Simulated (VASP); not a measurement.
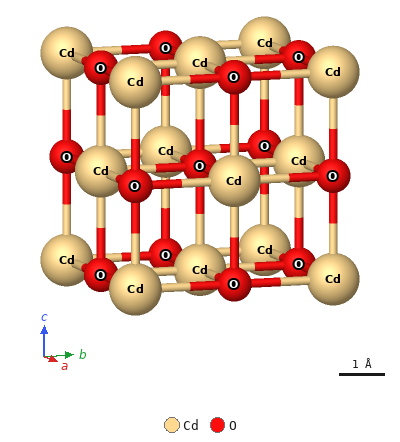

The starting structure (ball-and-stick view of the cell 4 times as large as that of the calculation, set on its symmetry axes, seen slightly off an axis). Near neighbours in the crystal (not all of them lie inside the picture): Cd has 6 O at 2.36 Å; O has 6 Cd at 2.36 Å.

**Geometry relaxation of CdO (part 1 of 2)**

The run: geometry relaxation of CdO (Fm-3m, 2 atoms in the cell). Method and program: Kohn-Sham DFT of a periodic cell, PBEsol, VASP PAW PBE potentials, recommended, no spin polarisation (VASP 6.6.1).

The structure derives from a Materials Project entry.

### OSZICAR
```
N       E                     dE             d eps       ncg     rms          rms(c)
DAV:   1     0.130685652649E+03    0.13069E+03   -0.11539E+04  3914   0.159E+03
DAV:   2    -0.525032936976E+01   -0.13594E+03   -0.12621E+03  4280   0.354E+02
DAV:   3    -0.100624335339E+02   -0.48121E+01   -0.47948E+01  4150   0.735E+01
DAV:   4    -0.100782605359E+02   -0.15827E-01   -0.15826E-01  4095   0.424E+00
DAV:   5    -0.100783027770E+02   -0.42241E-04   -0.42241E-04  4140   0.204E-01    0.972E+00
DAV:   6    -0.858149948590E+01    0.14968E+01   -0.52276E+00  5161   0.441E+01    0.883E+00
DAV:   7    -0.853006363344E+01    0.51436E-01   -0.62876E-01  3775   0.916E+00    0.460E+00
DAV:   8    -0.850911308457E+01    0.20951E-01   -0.11247E-01  3910   0.343E+00    0.635E-01
DAV:   9    -0.850499506626E+01    0.41180E-02   -0.96205E-03  3995   0.111E+00    0.124E-01
DAV:  10    -0.850498252790E+01    0.12538E-04   -0.99756E-04  3865   0.370E-01    0.474E-02
DAV:  11    -0.850500633951E+01   -0.23812E-04   -0.72595E-05  3965   0.937E-02    0.203E-02
DAV:  12    -0.850500152799E+01    0.48115E-05   -0.16818E-05  3982   0.505E-02    0.460E-03
DAV:  13    -0.850500146669E+01    0.61307E-07   -0.65791E-07  3845   0.106E-02
   1 F= -.85050015E+01 E0= -.85046741E+01  d E =-.850500E+01
       N       E                     dE             d eps       ncg     rms          rms(c)
DAV:   1    -0.856570036780E+01   -0.60699E-01   -0.12706E+00  3845   0.166E+01    0.172E+00
DAV:   2    -0.851132742768E+01    0.54373E-01   -0.14689E-01  3960   0.548E+00    0.532E-01
DAV:   3    -0.850640530634E+01    0.49221E-02   -0.13057E-02  4175   0.226E+00    0.559E-01
DAV:   4    -0.850587497469E+01    0.53033E-03   -0.12782E-03  3900   0.388E-01    0.330E-01
DAV:   5    -0.850568948381E+01    0.18549E-03   -0.14283E-04  3925   0.148E-01    0.222E-02
DAV:   6    -0.850569172365E+01   -0.22398E-05   -0.15134E-05  4128   0.553E-02    0.118E-02
DAV:   7    -0.850569176217E+01   -0.38516E-07   -0.14440E-06  3805   0.148E-02    0.238E-03
DAV:   8    -0.850569187103E+01   -0.10886E-06   -0.44813E-08  1940   0.294E-03    0.581E-04
DAV:   9    -0.850569188264E+01   -0.11609E-07   -0.43136E-09  1910   0.851E-04
   2 F= -.85056919E+01 E0= -.85053843E+01  d E =-.690416E-03
       N       E                     dE             d eps       ncg     rms          rms(c)
DAV:   1    -0.851661634792E+01   -0.10924E-01   -0.21863E-01  3835   0.694E+00    0.727E-01
DAV:   2    -0.850742115379E+01    0.91952E-02   -0.24947E-02  3905   0.223E+00    0.234E-01
DAV:   3    -0.850653849029E+01    0.88266E-03   -0.22753E-03  4215   0.931E-01    0.251E-01
DAV:   4    -0.850643162587E+01    0.10686E-03   -0.23054E-04  3890   0.162E-01    0.149E-01
DAV:   5    -0.850638951098E+01    0.42115E-04   -0.24193E-05  3925   0.625E-02    0.128E-02
DAV:   6    -0.850638886195E+01    0.64903E-06   -0.31075E-06  4100   0.247E-02    0.613E-03
DAV:   7    -0.850638891299E+01   -0.51039E-07   -0.28021E-07  3212   0.618E-03
   3 F= -.85063889E+01 E0= -.85060729E+01  d E =-.138745E-02
```

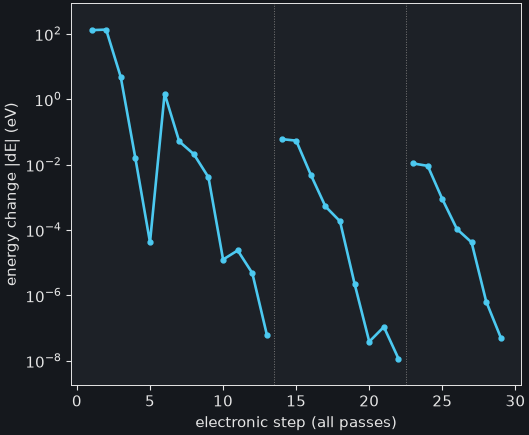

Convergence of the self-consistent field: energy change |dE| against the electronic step. Each stretch between dotted lines is the SCF of one geometry step of a relaxation. The 3 ionic steps take 7 to 13 electronic steps each. The density is held fixed in the first few steps, and dE rises again when its update begins.

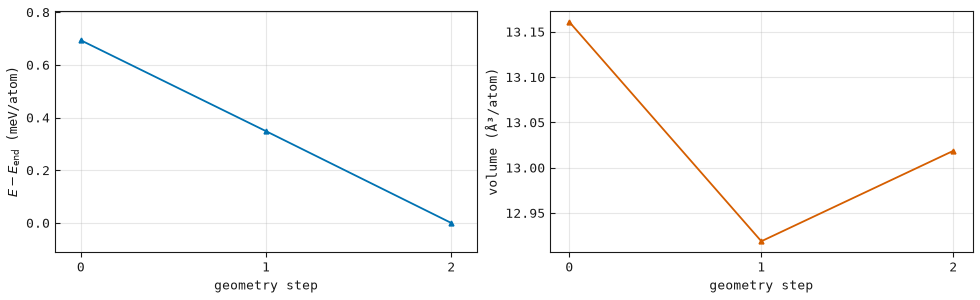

Progress of the relaxation, step by step (steps are counted from 0). The atoms keep their places relative to the cell (all moves are under 0.005 Å). The volume changes by −1.1 %, with a = b = c 4.722 → 4.705 Å (−0.4 %). Among the contacts that change: Cd1–O2 2.361 → 2.352 Å. The space group stays Fm-3m (No. 225). After 2 geometry steps the energy has fallen by 0.7 meV per atom. All forces vanish by symmetry, so only the cell relaxes. (Atoms are counted from 1 in the order of the input.)

### Parts of OUTCAR
```
SYSTEM = CdO
   EDIFF = 1E-7
   EDIFFG = -0.005
   ENCUT = 600
   GGA = PS
   IBRION = 2
   ISIF = 3
   ISMEAR = 0
   LASPH = .True.
   LREAL = .False.
   NELM = 100
   NSW = 90
   PREC = Accurate

 ion  position               nearest neighbor table
   1  0.000  0.000  0.000-   2 2.36   2 2.36   2 2.36   2 2.36   2 2.36   2 2.36
   2  0.500  0.500  0.500-   1 2.36   1 2.36   1 2.36   1 2.36   1 2.36   1 2.36

  LATTYP: Found a face centered cubic cell.
 ALAT       =     4.7219855400

  Lattice vectors:

 A1 = (   0.0000000000,   2.3609927700,   2.3609927700)
 A2 = (   2.3609927700,   0.0000000000,   2.3609927700)
 A3 = (   2.3609927700,   2.3609927700,   0.0000000000)

Analysis of symmetry for initial positions (statically):
=====================================================================
 Subroutine PRICEL returns:
 Original cell was already a primitive cell.

 Routine SETGRP: Setting up the symmetry group for a
 face centered cubic supercell.

 Subroutine GETGRP returns: Found 48 space group operations
 (whereof 48 operations were pure point group operations)
 out of a pool of 48 trial point group operations.

The static configuration has the point symmetry O_h .

Analysis of symmetry for dynamics (positions and initial velocities):
=====================================================================
 Subroutine PRICEL returns:
 Original cell was already a primitive cell.

 Routine SETGRP: Setting up the symmetry group for a
 face centered cubic supercell.

 Subroutine GETGRP returns: Found 48 space group operations
 (whereof 48 operations were pure point group operations)
 out of a pool of 48 trial point group operations.

The dynamic configuration has the point symmetry O_h .

 Subroutine INISYM returns: Found 48 space group operations
 (whereof 48 operations are pure point group operations),
 and found     1 'primitive' translations

----------------------------------------------------------------------------------------

                                     Primitive cell

  volume of cell :      26.3217

  direct lattice vectors                    reciprocal lattice vectors
     0.000000000  2.360992770  2.360992770    -0.211775320  0.211775320  0.211775320
     2.360992770  0.000000000  2.360992770     0.211775320 -0.211775320  0.211775320
     2.360992770  2.360992770  0.000000000     0.211775320  0.211775320 -0.211775320

  length of vectors
     3.338947996  3.338947996  3.338947996     0.366805614  0.366805614  0.366805614

  position of ions in fractional coordinates (direct lattice)
     0.000000000  0.000000000  0.000000000
     0.500000000  0.500000000  0.500000000

  ion indices of the primitive-cell ions
   primitive index   ion index
                 1           1
                 2           2

----------------------------------------------------------------------------------------

 KPOINTS: k-points

Automatic generation of k-mesh.
 Grid dimensions read from file:
 generate k-points for:   16   16   16

 Generating k-lattice:

  Cartesian coordinates                     Fractional coordinates (reciprocal lattice)
    -0.013235958  0.013235958  0.013235958     0.062500000  0.000000000  0.000000000
     0.013235958 -0.013235958  0.013235958     0.000000000  0.062500000  0.000000000
     0.013235958  0.013235958 -0.013235958     0.000000000  0.000000000  0.062500000

  Length of vectors
     0.022925351  0.022925351  0.022925351

  Shift w.r.t. Gamma in fractional coordinates (k-lattice)
     0.000000000  0.000000000  0.000000000

 Subroutine IBZKPT returns following result:
 ===========================================

 Found    145 irreducible k-points:

 Following reciprocal coordinates:
            Coordinates               Weight
  0.000000  0.000000  0.000000      1.000000
  0.062500  0.000000  0.000000      8.000000
  0.125000  0.000000  0.000000      8.000000
  0.187500  0.000000  0.000000      8.000000
  0.250000  0.000000  0.000000      8.000000
  0.312500  0.000000  0.000000      8.000000
  0.375000  0.000000  0.000000      8.000000
  0.437500  0.000000  0.000000      8.000000
  0.500000  0.000000  0.000000      4.000000
  0.062500  0.062500  0.000000      6.000000
  0.125000  0.062500  0.000000     24.000000
  0.187500  0.062500  0.000000     24.000000
  0.250000  0.062500  0.000000     24.000000
  0.312500  0.062500  0.000000     24.000000
  0.375000  0.062500  0.000000     24.000000
  0.437500  0.062500  0.000000     24.000000
  0.500000  0.062500  0.000000     24.000000
 -0.437500  0.062500  0.000000     24.000000
 -0.375000  0.062500  0.000000     24.000000
 -0.312500  0.062500  0.000000     24.000000
 -0.250000  0.062500  0.000000     24.000000
 -0.187500  0.062500  0.000000     24.000000
 -0.125000  0.062500  0.000000     24.000000
 -0.062500  0.062500  0.000000     12.000000
 [... further k-points ...]
   k-points           NKPTS =    145   k-points in BZ     NKDIM =    145   number of bands    NBANDS=     13
   number of dos      NEDOS =    301   number of ions     NIONS =      2
   total plane-waves  NPLWV =  21952
   dimension x,y,z NGX =    28 NGY =   28 NGZ =   28
   dimension x,y,z NGXF=    56 NGYF=   56 NGZF=   56
   ions per type =               1   1
   NGX,Y,Z   is equivalent  to a cutoff of  13.94, 13.94, 13.94 a.u.
   NGXF,Y,Z  is equivalent  to a cutoff of  27.88, 27.88, 27.88 a.u.
 SYSTEM =  CdO
   PREC   = accura    normal or accurate (medium, high low for compatibility)
   ISTART =      0    job   : 0-new  1-cont  2-samecut
   ICHARG =      2    charge: 1-file 2-atom 10-const
   ISPIN  =      1    spin polarized calculation?
   LNONCOLLINEAR =      F non collinear calculations
   LSORBIT =      F    spin-orbit coupling
   LASPH  =      T    aspherical Exc in radial PAW
   ENCUT  =  600.0 eV  44.10 Ry    6.64 a.u.   6.67  6.67  6.67*2*pi/ulx,y,z
   NELM   =    100;   NELMIN=  2; NELMDL= -5     # of ELM steps
   EDIFF  = 0.1E-06   stopping-criterion for ELM
   LREAL  =      F    real-space projection
   EDIFFG = -.5E-02   stopping-criterion for IOM
   NSW    =     90    number of steps for IOM
   IBRION =      2    ionic relax: 0-MD 1-quasi-New 2-CG
   NFREE  =      1    steps in history (QN), initial steepest desc. (CG)
   ISIF   =      3    stress and relaxation
   ISYM   =      2    0-nonsym 1-usesym 2-fastsym
   POTIM  = 0.5000    time-step for ionic-motion
   TEBEG  =    0.0;   TEEND  =   0.0 temperature during run
   PSTRESS=    0.0 pullay stress
   NELECT =      18.0000    total number of electrons
   NUPDOWN=      -1.0000    fix difference up-down
   EMIN   =  10.00;   EMAX   =-10.00  energy-range for DOS
   EFERMI =   0.00;   METHOD = LEGACY
   ISMEAR =     0;   SIGMA  =   0.10  broadening in eV -4-tet -1-fermi 0-gaus
   EFERMI_NEDOS =   21; number of points for ismear=-14 and -15
   IALGO  =     38    algorithm
   IMIX   =      4    mixing-type and parameters
     AMIX     =   0.40;   BMIX     =  1.00
     AMIX_MAG =   1.60;   BMIX_MAG =  1.00
  volume/ion in A,a.u.               =      13.16        88.81
  Fermi-wavevector in a.u.,A,eV,Ry     =   1.442318  2.725586 28.303942  2.080281
  Thomas-Fermi vector in A             =   2.560852
   LORBIT       =      0    0 simple, 1 ext, 2 COOP (PROOUT), +10 PAW based schemes
   GGA     = PS    functional components
   LHFCALC =     F    Hartree Fock is set to
   AEXX    =    0.0000 exact exchange contribution
   IVDW    =     0    specifies the selected vdW correction
   LEPSILON=     F    determine dielectric tensor
   LRPA    =     F    only Hartree local field effects (RPA)
 conjugate gradient relaxation of ions
 non-spin polarized calculation
 Gauss-broadening in eV      SIGMA  =   0.10
  energy-cutoff  :      600.00
  volume of cell :       26.32
 maximum number of plane-waves:       901
   NGX = 13   NGY = 13   NGZ = 13

--------------------------------------- Ionic step        1  -------------------------------------------

 number of electron      17.9999999 magnetization

 Free energy of the ion-electron system (eV)
  ---------------------------------------------------
  ext. energy  EPLUGINS =         0.00000000
  ---------------------------------------------------
  free energy    TOTEN  =        -8.50500147 eV

  energy without entropy =       -8.50434673  energy(sigma->0) =       -8.50467410
```

Time and hardware: the PBEsol cell relaxation behind this (2 atoms in its input) took 66 s of wall time on one MPI rank of Intel Xeon Platinum 8488C (Sapphire Rapids). The command was `mpirun -np 1 vasp_std > vasp.out`. The host was shared with other jobs.
